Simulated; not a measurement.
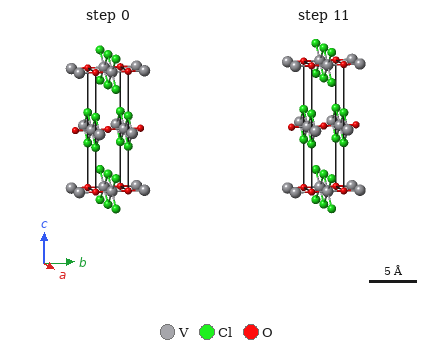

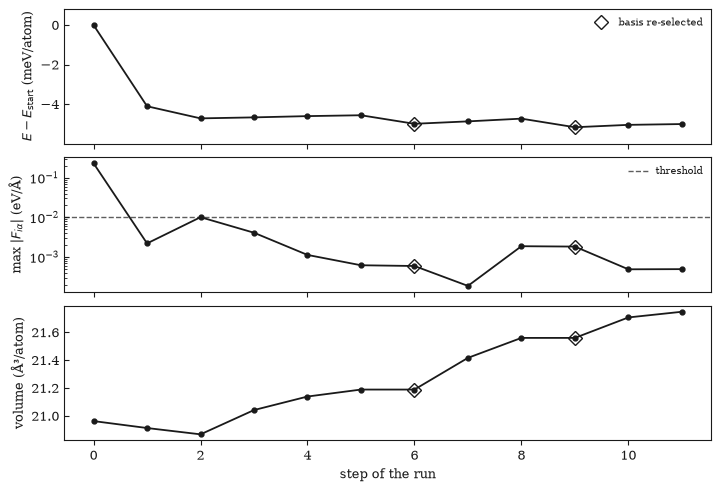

First and last geometry of a relaxation of solid VCl2O (built on the database type), with the history of the run. Style: ball-and-stick. Shown: the conventional cell (2 times the calculation's cell), slightly off an axis. Lengths and directions refer to the drawn axes.

Case: structure listed in a database for this formula (Immm, No. 71).

The calculation used an electronic-structure code, DFT PBE, scalar-relativistic, plane waves, PAW. (plane-wave cutoff 420 eV; k-point mesh 18 × 18 × 18; occupations gaussian; smearing width 0.1 eV; collinear spin; cell and atoms relaxed; force threshold 0.01 eV/Å; at most 80 steps)

Read the history and describe the run.

The run was cut off at its time limit before it had confirmed the relaxation, so the last structure need not be the relaxed one. After 9 accepted moves (11 points after the start) the energy has fallen by 5.0 meV per atom. The largest force component goes from 0.23 to 0.00049 eV/Å. Pressure: −2.15 GPa at the start and 0.00 GPa at the end. At 2 points the geometry stayed and the basis and grid were re-selected for the new cell (energy shift of 0.4 meV per atom at most each time). The largest moves relative to the cell, 0.11 Å, are those of Cl atoms. O and V stay in place. The drawn cell changes as follows: a 3.518 → 3.491 Å (−0.8 %), b 3.642 → 3.602 Å (−1.1 %), c 13.089 → 13.832 Å (+5.7 %); the volume changes by +3.7 %. Some distances before and after: O–V 1.821 → 1.801 Å, Cl–V 2.422 → 2.403 Å. The space group stays Immm (No. 71). The run took 41 min on 1 thread of Arm Neoverse V1, with other jobs on the host, peak memory 2.2 GiB.
